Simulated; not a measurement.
## Single-point calculation of W₁₈Se₃₅N (part 2 of 2)

The same run, continued: W₁₈Se₃₅N (defect cell, 54 atoms in the cell); DFT PBE, scalar-relativistic, plane waves, PAW, spin-polarised; cutoff 420 eV, 3×3×1 k-mesh, Gaussian smearing of 0.05 eV, collinear spins. The structure derives from a Materials Project entry.

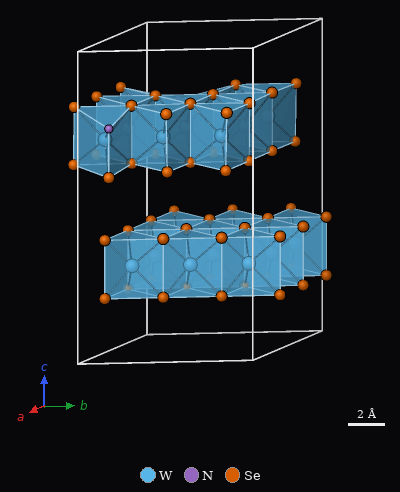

The input geometry (polyhedral view of the cell of the calculation, with the vacuum cut short, seen slightly off an axis; polyhedra are completed across the faces of the cell). An atom can appear more than once, as a periodic image.

**Output, continued**
```
  atom  53  Se     0.00101488    -0.00049339     0.00077942
  atom  54  Se     0.00003023     0.00114083     0.00077190
  max |Σ_I F_I| component: 1.02e-5 eV/Å
--- Band table (eV; the first three rows and the last of 10) ---
  k-point 0 ↑: bands = ["-69.9399", "-69.9296", "-69.9296", "-69.8217", "-69.8178", "-69.8178", "-69.8132", "-69.8122", "-69.8102", "-69.8102", ... 281 levels left out ..., "-1.2111", "-1.2111", "-1.2110", "-1.1688", "-1.1687", "-1.1627", "-1.1108", "-1.1108", "-1.0499", "-1.0497", "-1.0108", "-1.0106", "-0.9276", "-0.9276", "-0.4201", "-0.3128", "-0.3127", "-0.2950", "-0.2467", "-0.2466", "-0.2024", "-0.1880", "-0.1879", "-0.1821", "-0.1430", "-0.1429", "-0.1199", "-0.1199", "-0.1183",
      "-0.1009", "-0.1009", "-0.0946", "-0.0790", "-0.0789", "-0.0767", "-0.0586", "-0.0584", "-0.0164", "-0.0163", "0.0970", "0.0971", "0.1157", "0.4313", "0.4600", "0.4600", "0.4771", "0.8299", "0.8301", "0.9299", "0.9300", "1.0452", "1.0453", "1.5552", "1.5552", "1.5553", "1.5558", "1.5561", "1.5561", "1.5796", "1.6106", "1.6106", "1.6737", "1.8330", "1.8331", "1.8421", "1.8563", "1.8563", "1.8568", "1.8568",
      "1.9140", "2.0447", "2.1563", "2.2033", "2.2079", "2.2079", "2.2210", "2.2210", "2.2844", "2.2937", "2.3321", "2.3322", "2.4271", "2.4271", "2.4320", "2.5836", "2.5837", "2.8460", "2.8637", "2.8638", "2.9025", "2.9486", "2.9486", "2.9488", "2.9492", "2.9493", "2.9494", "2.9610", "2.9610", "2.9776", "2.9776", "2.9831", "2.9831", "2.9854", "2.9885", "2.9994", "2.9994", "3.0523", "3.0523", "3.1230",
      "3.3278", "3.3280", "3.3512", "3.8910", "4.1599", "4.1600", "4.1944", "4.1944", "4.5773", "5.6498", "5.6499", "5.7475", "5.7477", "6.1762", "6.2322", "6.2322", "6.2503", "6.2503", "6.2964", "6.3592", "6.3593", "6.3826", "6.4145", "6.4146", "6.4345", "6.4366", "6.4374", "6.4374", "6.4382", "6.4382", "6.4499", "6.4628", "6.4630", "6.4809", "6.4809", "6.7093", "6.7502", "6.9406", "6.9406", "7.0094",
      "7.0094", "7.0908", "7.0908", "7.1681", "7.1681", "7.1988", "7.1989", "7.2528", "7.2528", "7.2614", "7.2737", "7.2738", "7.3111", "7.4287", "7.4287", "7.4598", "7.5042", "7.5042", "7.5649", "7.6296", "7.6296", "7.7588", "7.7589", "7.8384", "8.0221", "8.2808", "8.3003", "8.3003", "8.3358", "8.3406", "8.3406", "8.3467", "8.3489", "8.3489", "8.4038", "8.4320", "8.6338", "8.6339", "8.7031", "8.8931",
      "9.0202", "9.0202", "9.0523", "9.1121", "9.5562", "9.9119", "9.9676", "9.9759", "10.0214", "10.0395", "10.0395"]
  k-point 1 ↑: bands = ["-69.9399", "-69.9296", "-69.9296", "-69.8216", "-69.8179", "-69.8178", "-69.8134", "-69.8112", "-69.8102", "-69.8100", ... 281 levels left out ..., "-1.3959", "-1.3954", "-1.3562", "-1.3368", "-1.1881", "-1.0645", "-0.9684", "-0.9484", "-0.9218", "-0.9213", "-0.8623", "-0.8241", "-0.7826", "-0.7609", "-0.7497", "-0.6452", "-0.5287", "-0.5231", "-0.5081", "-0.4780", "-0.3391", "-0.3346", "-0.2884", "-0.2848", "-0.1139", "-0.0060", "-0.0059", "0.0184", "0.0489",
      "0.0792", "0.1152", "0.1694", "0.1824", "0.2138", "0.2208", "0.2274", "0.3559", "0.3759", "0.3916", "0.4324", "0.5805", "0.8089", "0.8115", "0.8647", "0.8696", "0.9062", "0.9062", "0.9343", "0.9487", "0.9684", "1.0375", "1.0497", "1.0682", "1.0744", "1.2084", "1.2135", "1.2451", "1.2463", "1.2636", "1.3294", "1.3381", "1.3728", "1.5420", "1.7322", "1.7956", "2.0230", "2.0279", "2.0553", "2.0582",
      "2.0582", "2.0652", "2.0807", "2.1269", "2.1289", "2.1493", "2.1648", "2.1797", "2.2250", "2.2327", "2.2800", "2.2846", "2.3069", "2.3070", "2.3307", "2.3838", "2.4215", "2.4660", "2.4686", "2.5767", "2.6658", "2.6695", "2.6758", "2.7371", "2.7588", "2.7838", "2.8884", "2.8992", "3.0381", "3.1312", "3.1746", "3.2171", "3.2215", "3.3479", "3.3482", "3.3853", "3.4040", "3.4091", "3.5014", "3.5019",
      "3.5195", "3.5969", "3.6617", "3.8242", "3.8535", "3.8554", "3.8770", "3.8799", "4.4868", "5.8690", "5.8731", "5.9913", "6.0302", "6.0619", "6.1397", "6.1541", "6.1747", "6.1776", "6.2245", "6.2357", "6.3603", "6.3626", "6.4032", "6.5168", "6.5283", "6.5406", "6.5673", "6.5688", "6.6166", "6.6193", "6.6330", "6.6507", "6.6796", "6.6851", "6.7351", "6.7492", "6.7524", "6.7578", "6.7880", "6.7959",
      "6.8065", "6.8205", "6.8541", "6.8792", "6.9501", "6.9583", "6.9896", "7.0315", "7.0501", "7.1568", "7.1665", "7.1930", "7.1964", "7.2814", "7.2847", "7.3707", "7.3855", "7.3901", "7.4132", "7.4898", "7.5444", "7.6110", "7.7255", "7.8307", "7.9379", "7.9638", "8.0110", "8.2681", "8.3154", "8.3469", "8.3612", "8.3723", "8.4714", "8.4837", "8.5111", "8.5171", "8.5878", "8.6422", "8.6731", "8.8198",
      "8.8509", "8.8602", "8.9500", "9.1372", "9.2487", "9.6080", "9.6207", "9.6799", "9.6939", "9.7388", "9.7655"]
  k-point 2 ↑: bands = ["-69.9399", "-69.9296", "-69.9296", "-69.8216", "-69.8179", "-69.8178", "-69.8134", "-69.8112", "-69.8102", "-69.8100", ... 281 levels left out ..., "-1.3959", "-1.3954", "-1.3562", "-1.3368", "-1.1881", "-1.0645", "-0.9684", "-0.9484", "-0.9218", "-0.9213", "-0.8623", "-0.8241", "-0.7826", "-0.7609", "-0.7497", "-0.6452", "-0.5287", "-0.5231", "-0.5081", "-0.4780", "-0.3391", "-0.3346", "-0.2884", "-0.2848", "-0.1139", "-0.0060", "-0.0059", "0.0184", "0.0489",
      "0.0791", "0.1153", "0.1694", "0.1824", "0.2139", "0.2208", "0.2274", "0.3559", "0.3759", "0.3916", "0.4324", "0.5805", "0.8090", "0.8115", "0.8647", "0.8696", "0.9062", "0.9062", "0.9343", "0.9487", "0.9684", "1.0375", "1.0497", "1.0682", "1.0744", "1.2084", "1.2135", "1.2451", "1.2463", "1.2636", "1.3294", "1.3381", "1.3728", "1.5420", "1.7322", "1.7956", "2.0229", "2.0279", "2.0553", "2.0582",
      "2.0582", "2.0652", "2.0807", "2.1270", "2.1289", "2.1493", "2.1648", "2.1797", "2.2250", "2.2327", "2.2800", "2.2845", "2.3069", "2.3070", "2.3307", "2.3839", "2.4215", "2.4659", "2.4685", "2.5767", "2.6658", "2.6695", "2.6758", "2.7372", "2.7588", "2.7838", "2.8885", "2.8993", "3.0381", "3.1312", "3.1746", "3.2171", "3.2216", "3.3479", "3.3482", "3.3853", "3.4038", "3.4091", "3.5014", "3.5019",
      "3.5196", "3.5969", "3.6618", "3.8242", "3.8535", "3.8554", "3.8770", "3.8798", "4.4868", "5.8690", "5.8731", "5.9914", "6.0301", "6.0618", "6.1398", "6.1541", "6.1747", "6.1776", "6.2244", "6.2357", "6.3603", "6.3625", "6.4033", "6.5168", "6.5284", "6.5407", "6.5674", "6.5688", "6.6166", "6.6193", "6.6329", "6.6508", "6.6797", "6.6849", "6.7351", "6.7492", "6.7524", "6.7578", "6.7880", "6.7960",
      "6.8064", "6.8205", "6.8541", "6.8792", "6.9501", "6.9583", "6.9896", "7.0314", "7.0501", "7.1569", "7.1665", "7.1930", "7.1964", "7.2813", "7.2847", "7.3707", "7.3855", "7.3901", "7.4132", "7.4898", "7.5444", "7.6111", "7.7254", "7.8308", "7.9379", "7.9639", "8.0109", "8.2681", "8.3154", "8.3469", "8.3612", "8.3723", "8.4714", "8.4838", "8.5111", "8.5171", "8.5878", "8.6423", "8.6731", "8.8199",
      "8.8509", "8.8602", "8.9500", "9.1372", "9.2486", "9.6080", "9.6207", "9.6799", "9.6938", "9.7389", "9.7654"]
  k-point 4 ↓: bands = ["-69.9508", "-69.9406", "-69.9405", "-69.8551", "-69.8517", "-69.8516", "-69.8259", "-69.8225", "-69.8225", "-69.8112", ... 281 levels left out ..., "-1.3975", "-1.3960", "-1.3764", "-1.3584", "-1.2066", "-1.0869", "-0.9949", "-0.9699", "-0.9221", "-0.9216", "-0.8859", "-0.8300", "-0.7890", "-0.7615", "-0.7614", "-0.6610", "-0.5393", "-0.5246", "-0.5167", "-0.4948", "-0.3564", "-0.3453", "-0.2921", "-0.2920", "-0.1706", "-0.0178", "-0.0103", "0.0108", "0.0274",
      "0.0649", "0.0940", "0.1566", "0.1759", "0.2070", "0.2157", "0.2206", "0.3412", "0.3720", "0.3873", "0.4146", "0.5496", "0.7908", "0.8082", "0.8622", "0.8652", "0.9023", "0.9026", "0.9267", "0.9400", "0.9537", "1.0225", "1.0287", "1.0671", "1.0684", "1.1933", "1.2093", "1.2334", "1.2362", "1.2634", "1.3262", "1.3293", "1.3581", "1.5339", "1.7146", "1.7864", "1.9977", "2.0278", "2.0410", "2.0574",
      "2.0574", "2.0624", "2.0805", "2.1140", "2.1272", "2.1325", "2.1472", "2.1578", "2.2043", "2.2172", "2.2777", "2.2823", "2.3067", "2.3068", "2.3137", "2.3647", "2.3712", "2.4531", "2.4678", "2.5672", "2.6441", "2.6617", "2.6699", "2.7352", "2.7492", "2.7704", "2.8750", "2.8895", "3.0327", "3.1298", "3.1637", "3.1824", "3.2168", "3.3470", "3.3476", "3.3533", "3.3769", "3.4071", "3.4868", "3.5016",
      "3.5029", "3.5565", "3.6069", "3.8135", "3.8311", "3.8336", "3.8648", "3.8665", "4.3220", "5.8520", "5.8644", "5.9601", "6.0136", "6.0169", "6.1203", "6.1340", "6.1727", "6.1730", "6.2092", "6.2263", "6.3407", "6.3416", "6.3775", "6.5035", "6.5171", "6.5209", "6.5504", "6.5572", "6.5983", "6.6088", "6.6314", "6.6351", "6.6540", "6.6646", "6.7187", "6.7342", "6.7515", "6.7532", "6.7642", "6.7817",
      "6.7970", "6.8088", "6.8403", "6.8567", "6.9335", "6.9476", "6.9765", "7.0296", "7.0389", "7.1363", "7.1618", "7.1925", "7.1958", "7.2523", "7.2726", "7.3575", "7.3777", "7.3850", "7.3889", "7.4855", "7.5368", "7.5963", "7.7128", "7.8111", "7.9334", "7.9516", "7.9971", "8.2576", "8.3090", "8.3409", "8.3565", "8.3680", "8.4510", "8.4771", "8.4971", "8.5153", "8.5769", "8.6306", "8.6577", "8.8160",
      "8.8384", "8.8467", "8.9391", "9.1208", "9.2279", "9.5933", "9.6056", "9.6671", "9.6863", "9.7355", "9.7596"]
--- Löwdin populations: 54 sites ---
  site symbol       q [e]    m [muB]
     0      W     13.4240    -0.0277
     1      W     13.4240    -0.0277
     2      W     13.5877    -0.1129
     3      W     13.5877    -0.1128
     4      W     13.5913    -0.0120
     5      W     13.5877    -0.1128
     6      W     13.4241    -0.0277
     7      W     13.5913    -0.0120
     8      W     13.5913    -0.0120
     9      W     13.5966    -0.0005
    10      W     13.5968    -0.0002
    11      W     13.5968    -0.0002
    12      W     13.5968    -0.0002
    13      W     13.5968    -0.0002
    14      W     13.5967    -0.0003
    15      W     13.5968    -0.0002
    16      W     13.5969     0.0000
    17      W     13.5968    -0.0002
    18      N      5.5747    -0.1981
    19     Se     16.1096    -0.0177
    20     Se     16.1096    -0.0177
    21     Se     16.1096    -0.0177
    22     Se     16.1097    -0.0177
    23     Se     16.0883     0.0057
    24     Se     16.1096    -0.0177
    25     Se     16.0942    -0.0037
    26     Se     16.1096    -0.0177
    27     Se     16.0978    -0.0001
    28     Se     16.0978    -0.0001
    29     Se     16.0987    -0.0002
    30     Se     16.0987    -0.0002
    31     Se     16.0982    -0.0001
    32     Se     16.0987    -0.0002
    33     Se     16.0978    -0.0001
    34     Se     16.0982    -0.0001
    35     Se     16.0982    -0.0001
    36     Se     16.1393    -0.0214
    37     Se     16.1059    -0.0044
    38     Se     16.1060    -0.0044
    39     Se     16.1059    -0.0044
    40     Se     16.1059    -0.0044
    41     Se     16.0811     0.0021
    42     Se     16.1059    -0.0044
    43     Se     16.1023     0.0010
    44     Se     16.1059    -0.0044
    45     Se     16.0969    -0.0000
    46     Se     16.0969    -0.0000
    47     Se     16.0969    -0.0000
    48     Se     16.0969    -0.0000
    49     Se     16.0969     0.0000
    50     Se     16.0969    -0.0000
    51     Se     16.0969    -0.0000
    52     Se     16.0969     0.0000
    53     Se     16.0969     0.0000
  spilling = 0.004517 (of n_electrons = 817.000000)
--- Bader charges: 54 sites ---
  site symbol  charge [e]  shift [e]    m [muB]
     0      W      1.3159     0.0011    -0.0300
     1      W      1.3160     0.0011    -0.0301
     2      W      1.0964     0.0021    -0.1030
     3      W      1.0964     0.0021    -0.1029
     4      W      1.0996     0.0022    -0.0122
     5      W      1.0964     0.0021    -0.1030
     6      W      1.3159     0.0011    -0.0300
     7      W      1.0995     0.0022    -0.0122
     8      W      1.0995     0.0022    -0.0122
     9      W      1.0916     0.0022    -0.0005
    10      W      1.0914     0.0022    -0.0002
    11      W      1.0914     0.0022    -0.0002
    12      W      1.0914     0.0022    -0.0002
    13      W      1.0914     0.0022    -0.0002
    14      W      1.0914     0.0022    -0.0003
    15      W      1.0914     0.0022    -0.0002
    16      W      1.0914     0.0022     0.0000
    17      W      1.0914     0.0022    -0.0002
    18      N     -1.2323     0.0014    -0.1770
    19     Se     -0.5504     0.0010    -0.0200
    20     Se     -0.5504     0.0010    -0.0200
    21     Se     -0.5504     0.0010    -0.0199
    22     Se     -0.5505     0.0010    -0.0199
    23     Se     -0.5446     0.0011    -0.0055
    24     Se     -0.5504     0.0010    -0.0199
    25     Se     -0.5460     0.0011    -0.0050
    26     Se     -0.5504     0.0010    -0.0199
    27     Se     -0.5450     0.0011    -0.0002
    28     Se     -0.5450     0.0011    -0.0002
    29     Se     -0.5460     0.0011    -0.0004
    30     Se     -0.5460     0.0011    -0.0004
    31     Se     -0.5454     0.0011    -0.0002
    32     Se     -0.5460     0.0011    -0.0004
    33     Se     -0.5450     0.0011    -0.0002
    34     Se     -0.5454     0.0011    -0.0002
    35     Se     -0.5454     0.0011    -0.0002
    36     Se     -0.5105     0.0008    -0.0223
    37     Se     -0.5524     0.0011    -0.0080
    38     Se     -0.5524     0.0011    -0.0080
    39     Se     -0.5524     0.0011    -0.0080
    40     Se     -0.5524     0.0011    -0.0080
    41     Se     -0.5391     0.0012    -0.0089
    42     Se     -0.5524     0.0011    -0.0080
    43     Se     -0.5505     0.0011    -0.0001
    44     Se     -0.5524     0.0011    -0.0080
    45     Se     -0.5455     0.0011     0.0000
    46     Se     -0.5455     0.0011     0.0000
    47     Se     -0.5454     0.0011     0.0000
    48     Se     -0.5454     0.0011     0.0000
    49     Se     -0.5455     0.0011     0.0000
    50     Se     -0.5454     0.0011     0.0000
    51     Se     -0.5455     0.0011     0.0000
    52     Se     -0.5455     0.0011     0.0000
    53     Se     -0.5455     0.0011     0.0000
  estimated error of the sums over rays = 8.2e-4 e
```

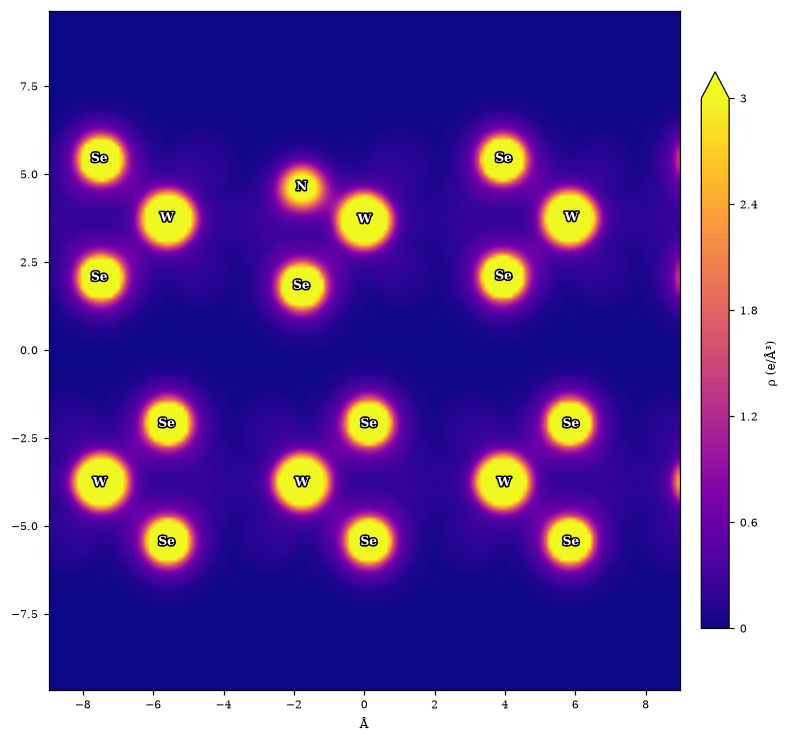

Valence pseudo-density on the (110) plane of the calculation cell, a cut from vacuum to vacuum. Atoms in the plane: W, N and Se. W–N (2.01 Å): the density is about 0.99 e/Å³ at the midpoint. W–Se (2.55 Å): the density is about 0.57 e/Å³ at the midpoint. W–Se (2.59 Å): the density is about 0.53 e/Å³ at the midpoint. The density dies away to nearly zero in the vacuum. The fields are those of the smooth PAW valence density.

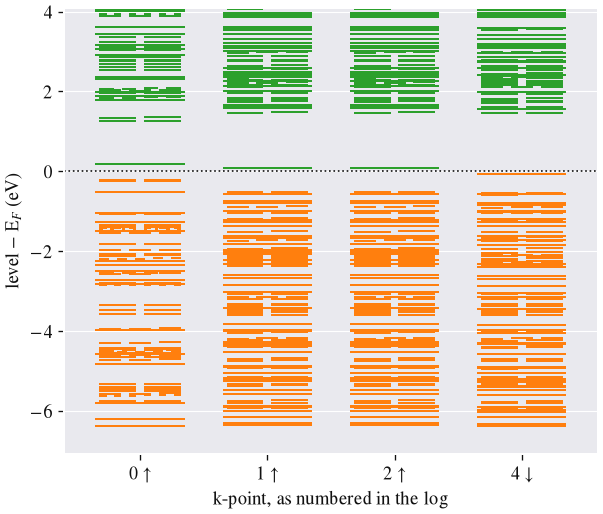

Kohn–Sham levels near the Fermi level (dotted) at the few k-points that the log prints; levels within 0.02 eV of each other stand side by side. The system is metallic on the full mesh.

A run of the calculation behind this (54 atoms in its input) needed 5.6 min of wall time on 8 threads of Intel Xeon 6975P-C (Granite Rapids), with a peak memory of 12 GiB. Launch command: `dft run input.yaml --threads 8 --pin off --max-ram 16384MiB --backend cpu --events-out ev --progress --plain --runs-dir out`. The host was shared with other jobs. The program was a development build.
